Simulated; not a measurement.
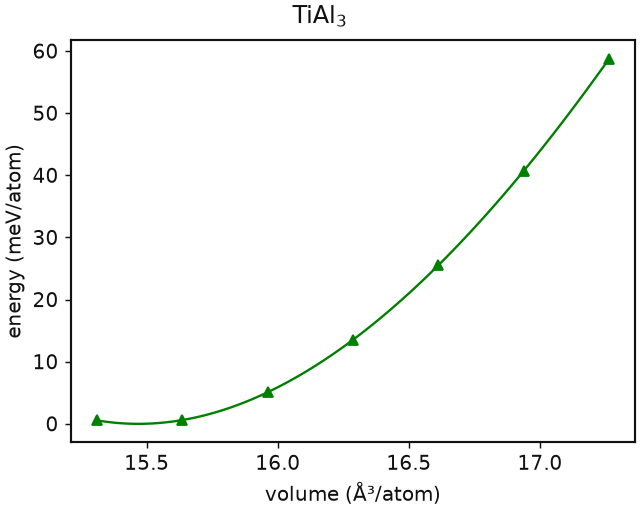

Plotted: energy against volume for TiAl₃, space group Pmm2 (No. 25).

Structure:
```
Ti Al
1.0
     2.83968    0.00000    0.00000
     0.00000    4.68126    0.00000
     0.00000    0.00000    4.90074
Ti Al
1 3
Direct
  0.00000 0.50000 0.16592
  0.00000 0.00000 0.83590
  0.50000 0.00000 0.33091
  0.50000 0.50000 0.66727
```

How it was computed, with an electronic-structure code: plane-wave DFT, no spin polarisation; energies at scaled volumes of the given cell, shape and fractions fixed, counted from the fit's minimum, third-order Birch-Murnaghan fit. Level: LDA.

- k mesh: 9×6×6
- occupations: Fermi–Dirac
- smearing width: 0.05 eV
- potentials: built-in PAW
- wave cutoff: 420 eV
- density cutoff: 1680 eV

**How stiff is the solid, and where is its volume at rest?**

A third-order Birch–Murnaghan fit gives V0 = 15.47 Å³/atom, B0 = 109 GPa and B′ = 4.2.

Keep in mind: the atomic fractions, and in a volume scan the shape, are frozen while scaling, which makes layered, chain and framework solids too stiff.

A run of the LDA equation of state behind this (4 atoms in its input) took 29 s (wall time) on 2 threads of Arm Neoverse V1. The host was shared, so the time is rough. The program was a development build.
